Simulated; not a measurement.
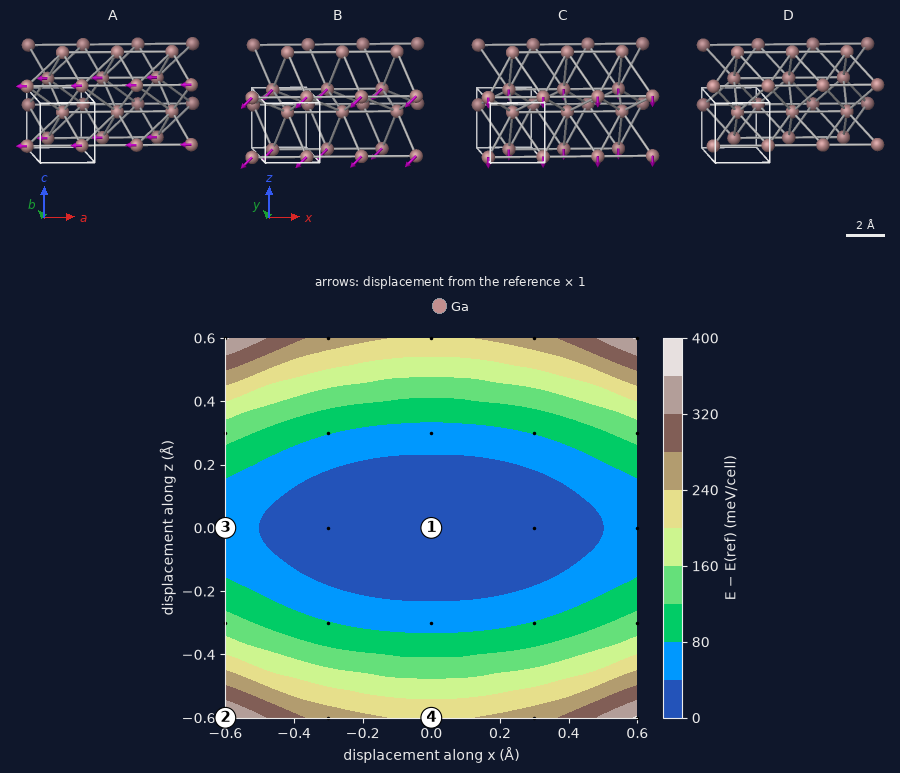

A scan of crystalline Ga (Cmcm): a Ga atom (one in each cell of 2 atoms) is moved over the plane of the Cartesian directions x and z, all else fixed. The map is interpolated between the computed points (dots). The frames are shuffled; each belongs to one numbered point. Style: ball-and-stick. Shown: the conventional cell (2 times the calculation's cell), repeated 3 × 1 × 2 with one cell outlined, nearly along the normal of the scanned plane. Purple arrows: displacements from the reference. Lengths and directions refer to the drawn axes.

Computed with DFT PBEsol, scalar-relativistic, plane waves, PAW. Set-up: plane-wave cutoff 420 eV; k-point mesh 18 × 18 × 16; occupations gaussian; smearing width 0.15 eV; no spin polarisation. Energies (free energies at the smearing named) are counted from the cell as listed in its source, which wasn't relaxed.

Which frame belongs to which numbered point?

Point 1 is frame D, at (0.00, 0.00) and 0 meV/cell; 2 is frame B, at (−0.60, −0.60) and 364 meV/cell; 3 is frame A, at (−0.60, 0.00) and 54 meV/cell; 4 is frame C, at (0.00, −0.60) and 233 meV/cell. In pairs of (displacement along x (Å); displacement along z (Å)): the lowest computed point lies at (0.00, 0.00) (0 meV/cell), the highest at (−0.60, −0.60), (−0.60, 0.60), (0.60, −0.60), (0.60, 0.60) (364 meV/cell).  Over the ranges scanned the energy rises more along the second axis, the displacement along z.

Run times: 9 of the runs behind this (PBEsol single point; inputs of 2 atoms) needed 31 to 80 s of wall time each (median 60 s), on one thread of Arm Neoverse V1 or Arm Neoverse V2. Launch command: `dft run input.yaml --threads 1 --pin off --max-ram 2560MiB --backend cpu --events-out ev --progress --plain --runs-dir out`. The hosts were shared, and the program was a development build.
